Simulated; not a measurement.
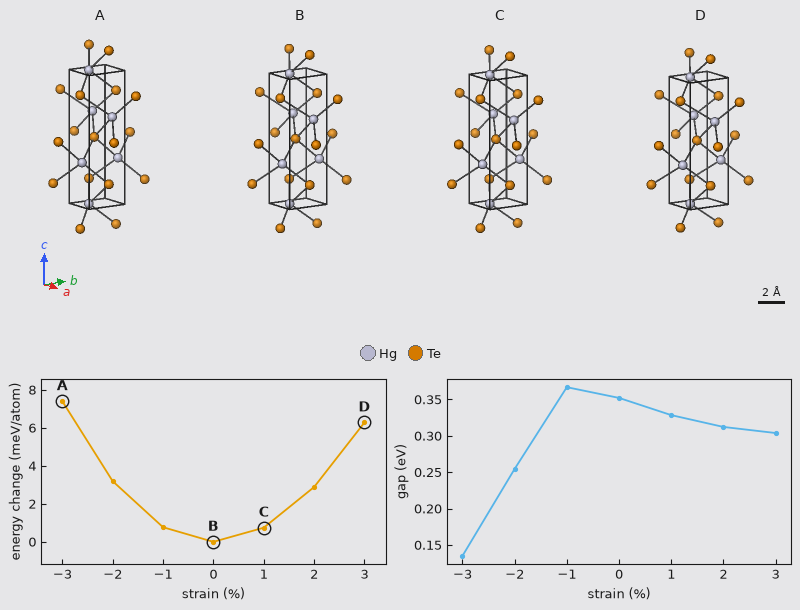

Members of a series of calculations on crystalline HgTe (set up in P3_121), marked on the first curve. The picture is a ball-and-stick view of the cell of the calculation, seen slightly off an axis.

Level of theory: DFT PBEsol, scalar-relativistic, plane waves, PAW. Settings: plane-wave cutoff 420 eV; k-point mesh 12 × 12 × 4; occupations gaussian; smearing width 0.02 eV; no spin polarisation.

Q: Describe the series.

A: Biaxial strain in the a–b plane, c and atoms relaxed. A (strain −3.0 %): energy change 7.4 meV/atom, volume 28.87 Å³ per atom, gap 0.14 eV. B (strain 0.0 %): energy change 0.0 meV/atom, volume 29.86 Å³ per atom, gap 0.35 eV. C (strain 1.0 %): energy change 0.7 meV/atom, volume 30.18 Å³ per atom, gap 0.33 eV. D (strain 3.0 %): energy change 6.3 meV/atom, volume 30.82 Å³ per atom, gap 0.30 eV. The rest compares A with D. Cell: a = b 4.378 → 4.648 Å (+6.2 %), c 10.436 → 9.884 Å (−5.3 %). Volume +6.8 %. Near-neighbour distances before and after: Hg–Te 3.055 → 3.146 Å, Hg–Te 2.741 → 2.733 Å.

Wall times with 6 atoms in the input, where recorded: PBEsol single point, 64 s on one thread of Arm Neoverse V2; PBEsol cell relaxation (6 runs), 2.3 to 2.6 min each on one thread of Intel Xeon 6975P-C (Granite Rapids). Each time covers all that its run computed. The hosts were shared, so the times are rough. The program was a development build.
